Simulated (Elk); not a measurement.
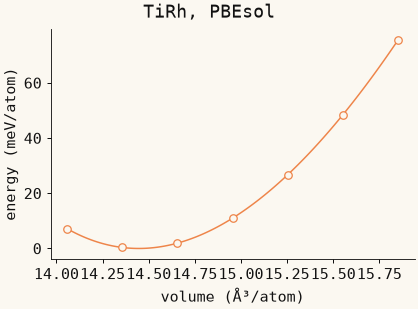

The figure shows the energy against volume for TiRh, space group P4/mmm (No. 123).

Cell as given: a = 2.988 Å, b = 2.988 Å, c = 3.350 Å, α = 90.00°, β = 90.00°, γ = 90.00°; 2 atoms.

Computed with Elk 11.2.3 (patched build): all-electron LAPW DFT, no spin polarisation; energies at scaled volumes of the given cell, shape and fractions fixed, counted from the fit's minimum, third-order Birch-Murnaghan fit. Level: PBEsol.

```csv
setting,value
k mesh,9×9×8
occupations,Fermi–Dirac
smearing width,0.05 eV
potentials,APW+lo converged
program settings,rgkmax 10
```

The numbers behind the figure:

```json
{"volume (Å³/atom)": "14.06", "energy (meV/atom)": "7.19"}
{"volume (Å³/atom)": "14.36", "energy (meV/atom)": "0.38"}
{"volume (Å³/atom)": "14.66", "energy (meV/atom)": "1.92"}
{"volume (Å³/atom)": "14.95", "energy (meV/atom)": "11.00"}
{"volume (Å³/atom)": "15.25", "energy (meV/atom)": "26.74"}
{"volume (Å³/atom)": "15.55", "energy (meV/atom)": "48.48"}
{"volume (Å³/atom)": "15.85", "energy (meV/atom)": "75.57"}
```

Keep in mind: the atomic fractions, and in a volume scan the shape, are frozen while scaling, which makes layered, chain and framework solids too stiff.

Cost: the PBEsol single point behind this (2 atoms in its input) took 11 min on 2 threads of Arm Neoverse V2. Launch command: `OMP_NUM_THREADS=2 elk`. The host was shared with other jobs.
